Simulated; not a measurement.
NbRu: several calculations on one system

Part 1: Relaxation

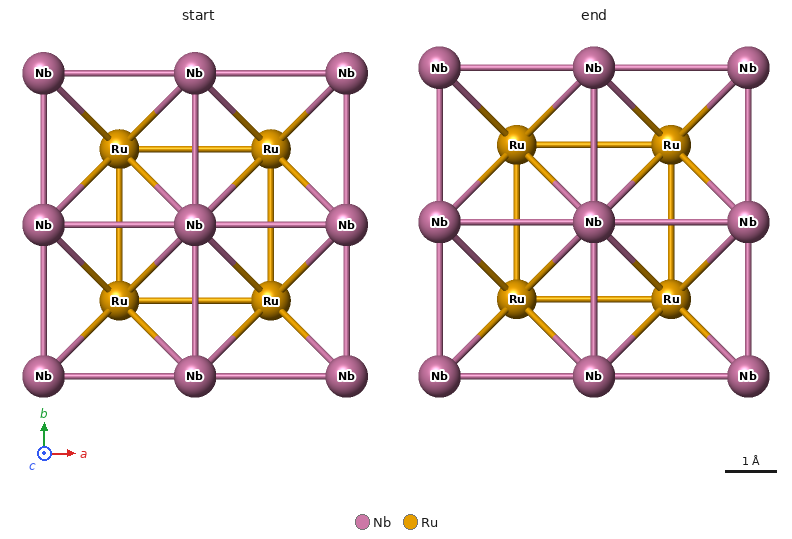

The structure of solid NbRu (set up in P4/mmm) (coarse preliminary run) before (left) and after (right) a relaxation, at one scale.

Style: ball-and-stick. Shown: the cell of the calculation, repeated 2 × 2 × 1 with one cell outlined, along the c axis.

The calculation used DFT r2SCAN, scalar-relativistic, plane waves, PAW. (plane-wave cutoff 500 eV; k-point mesh 6 × 6 × 6; occupations gaussian; smearing width 0.1 eV; no spin polarisation; cell and atoms relaxed; force threshold 0.05 eV/Å; at most 80 steps)

Q: Describe what moved and what it gained.

A: No atom moves by more than 0.005 Å relative to the cell. Cell: a = b 3.000 → 3.056 Å (+1.9 %), c 3.380 → 3.378 Å (−0.1 %). Volume +3.7 %. Some distances before and after: Nb–Nb 3.000 → 3.056 Å, Ru–Ru 3.000 → 3.056 Å, Nb–Ru 2.712 → 2.743 Å. The space group stays P4/mmm (No. 123). Over 2 accepted moves (4 points after the start) the energy falls by 35.2 meV per cell of the calculation. All forces vanish by symmetry, so only the cell relaxes. Pressure: 9.74 GPa at the start and −0.05 GPa at the end. The line search rejected the trial step at point 1 of the run, counted from 0. The SCF was repeated once at an unchanged geometry on a basis and grid sized afresh for the cell, which shifted the energy by 0.8 meV per cell of the calculation at most.

Part 2: Relaxation

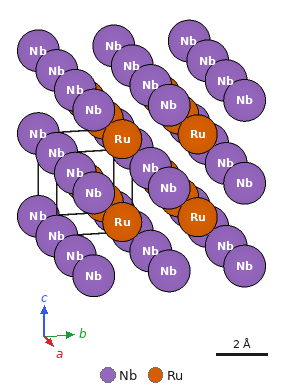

This is the input geometry for a relaxation of crystalline NbRu (set up in P4/mmm). The picture is a spheres-only view of the cell of the calculation, repeated 3 × 2 × 2 with one cell outlined, seen slightly off an axis.

These are results of an electronic-structure code, DFT r2SCAN, scalar-relativistic, plane waves, PAW, not measurements.

Input file:
```yaml
crystal:
  lattice:
    - [3.0561297964, 0.0, 0.0]
    - [0.0, 3.0561297964, 0.0]
    - [0.0, 0.0, 3.3778092296]
  atoms:
    - { symbol: Nb, position: [0.0, 0.0, 0.0] }
    - { symbol: Ru, position: [0.5, 0.5, 0.5] }
basis:
  ecutwfc: 500
kpoints:
  mp_grid: { grid: [14, 14, 12] }
hamiltonian:
  xc: r2scan
scf:
  occupations: { method: gaussian, width: 0.1 }
output:
  forces: true
  stress: true
  eigenvalues: true
relax:
  adjacent_minimum: "off"
  f_tol: 0.005
  max_steps: 80
  cell: { stress_tol: 0.05 }
```

What does the optimiser find from here?

The atoms keep their places relative to the cell (all moves are under 0.005 Å). The drawn cell changes at constant volume: a = b 3.056 → 3.048 Å (−0.3 %), c 3.378 → 3.397 Å (+0.6 %). Some distances before and after: Nb1–Nb1 3.056 → 3.048 Å, Ru2–Ru2 3.056 → 3.048 Å. The space group stays P4/mmm (No. 123). Over 3 accepted moves (5 points after the start) the energy falls by 0.8 meV per cell of the calculation. All forces vanish by symmetry, so only the cell relaxes. The pressure goes from 0.06 to 0.00 GPa. The line search rejected the trial step at point 1 of the run, counted from 0. The SCF was repeated once at an unchanged geometry on a basis and grid sized afresh for the cell, which shifted the energy by less than 0.05 meV per cell of the calculation at most.

Part 3: A change

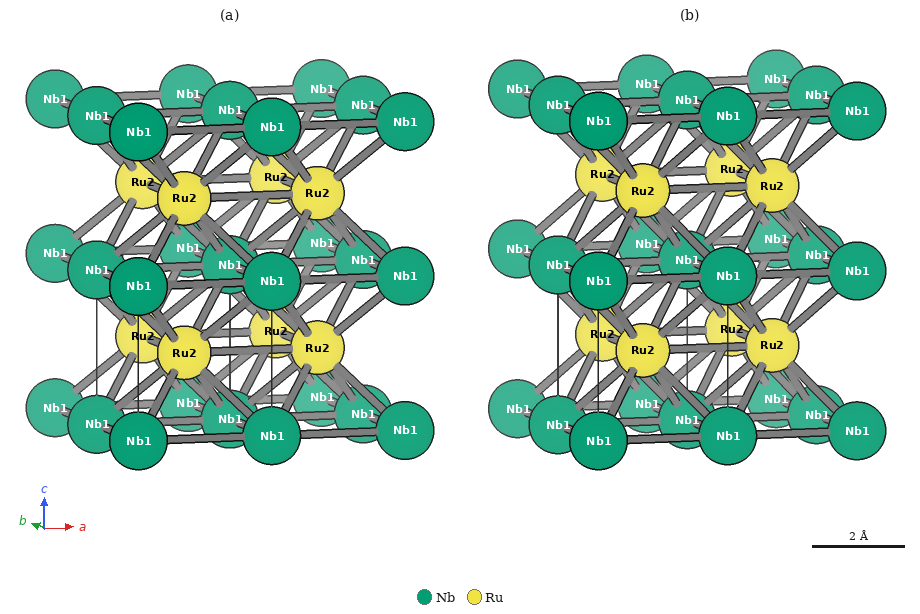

Left: solid NbRu (set up in P4/mmm). Right: the same structure after one change, at the same scale. The picture is a ball-and-stick view of the cell of the calculation, repeated 2 × 2 × 2 with one cell outlined, seen slightly off an axis.

Theory: DFT r2SCAN, scalar-relativistic, plane waves, PAW. (plane-wave cutoff 500 eV; k-point mesh 14 × 14 × 12; occupations gaussian; smearing width 0.1 eV; no spin polarisation)

Question: What was changed?

Answer: Biaxial strain in the a–b plane, −3.0 %, is applied. The c axis and the atoms are relaxed.

Question: How do the computed properties respond?

Answer: The drawn cell changes as follows: a = b 3.048 → 2.957 Å (−3.0 %), c 3.397 → 3.517 Å (+3.5 %); the volume changes by −2.6 %. No atom moves by more than 0.005 Å relative to the cell. Some distances before and after: Nb–Nb 3.048 → 2.957 Å, Ru–Ru 3.048 → 2.957 Å, Nb–Ru 2.744 → 2.732 Å. The space group stays P4/mmm (No. 123). It costs 31.6 meV per atom. Pressure: 0.0 GPa before, 6.9 GPa after. The principal stresses (compression positive) are 0.0 GPa along c and 10.3 GPa across it.

Part 4: Series

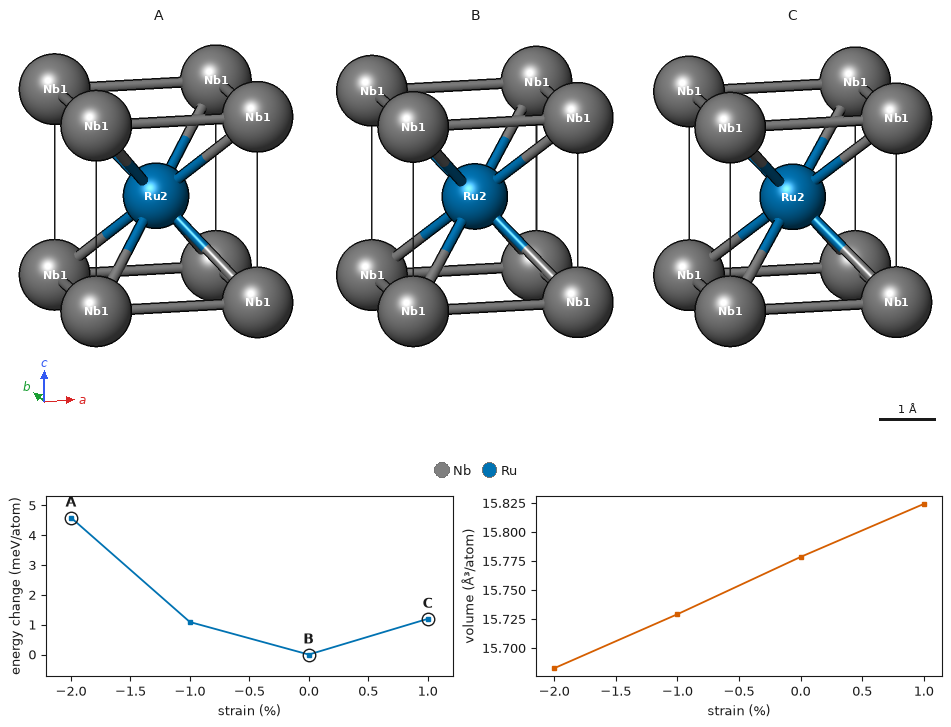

Members of a series of calculations on a crystal of NbRu (set up in P4/mmm), marked on the first curve. The picture is a ball-and-stick view of the cell of the calculation, seen slightly off an axis.

Method: DFT r2SCAN, scalar-relativistic, plane waves, PAW. Settings: plane-wave cutoff 500 eV; k-point mesh 14 × 14 × 12; occupations gaussian; smearing width 0.1 eV; no spin polarisation.

Q: Which kind of strain is it, and how does the structure respond?

A: Uniaxial strain along a; b, c and atoms relaxed. A (strain −2.0 %): energy change 4.6 meV/atom, volume 15.68 Å³ per atom. B (strain 0.0 %): energy change 0.0 meV/atom, volume 15.78 Å³ per atom. C (strain 1.0 %): energy change 1.2 meV/atom, volume 15.82 Å³ per atom. The rest compares A with C. Cell: a 2.987 → 3.078 Å (+3.1 %), b 3.071 → 3.038 Å (−1.1 %), c 3.420 → 3.384 Å (−1.0 %). Volume +0.9 %. Near-neighbour distances before and after: Ru–Ru 2.987 → 3.078 Å, Nb–Nb 2.987 → 3.078 Å, Nb–Nb 3.071 → 3.038 Å.

Wall-clock times with 2 atoms in the input, where recorded: r2SCAN single point, 31 s; r2SCAN cell relaxation (6 runs), 17 s to 4.3 min each. They ran on one thread of Arm Neoverse V2 (where recorded). This isn't a like-for-like benchmark. Some hosts were shared, and the program was a development build.
